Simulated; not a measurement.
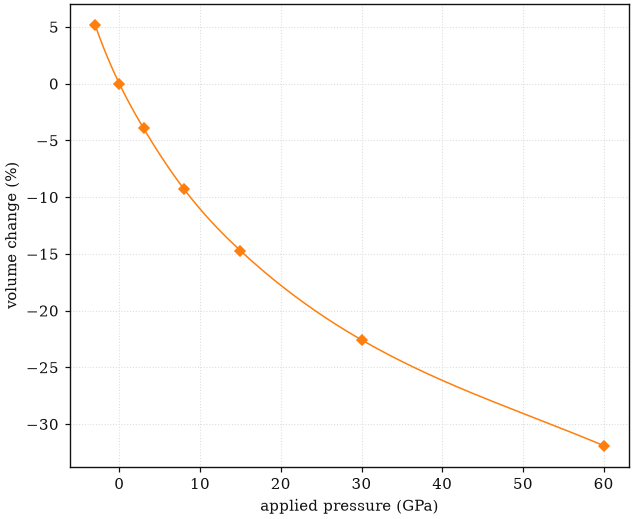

The plot gives the computed volume change against applied pressure.

How it was computed, with an electronic-structure code: volume, enthalpy and cell of a crystal along a series of hydrostatic pressures at zero temperature, keeping its symmetry; changes are against the given cell; the k mesh follows the cell and the gap; plane waves with PAW datasets, Γ-centred k mesh; energies extrapolated to zero smearing. Level: PBE, no spin polarisation.

**For which of these solids was it computed?**
A. SiS₂, Ibam (No. 72), 32.9 Å³/atom
B. KMgF₃, Pm-3m (No. 221), 13.3 Å³/atom
C. NiSb, P6_3/mmc (No. 194), 17.7 Å³/atom

B, KMgF₃: volume change from −31.90 % to 5.18 %. The others give: SiS₂, volume change from −57.34 % to 0.00 %; NiSb, volume change from −19.11 % to 1.91 %.

For NiSb, limits of the calculation: no spin polarisation, a magnetic state may lie lower.

For SiS₂, limits of the calculation: a crossing between the sampled k points may be missed; weakly bound, no dispersion correction.

Cost: 20 timed runs behind this (inputs of 4 to 6 atoms) took 7.4 s to 2.2 min of wall time each (median 44 s), on 1 to 4 threads of AMD EPYC 9R45 (Zen 5) or Arm Neoverse V1. The hosts were shared, so the times are rough. The program was a development build.
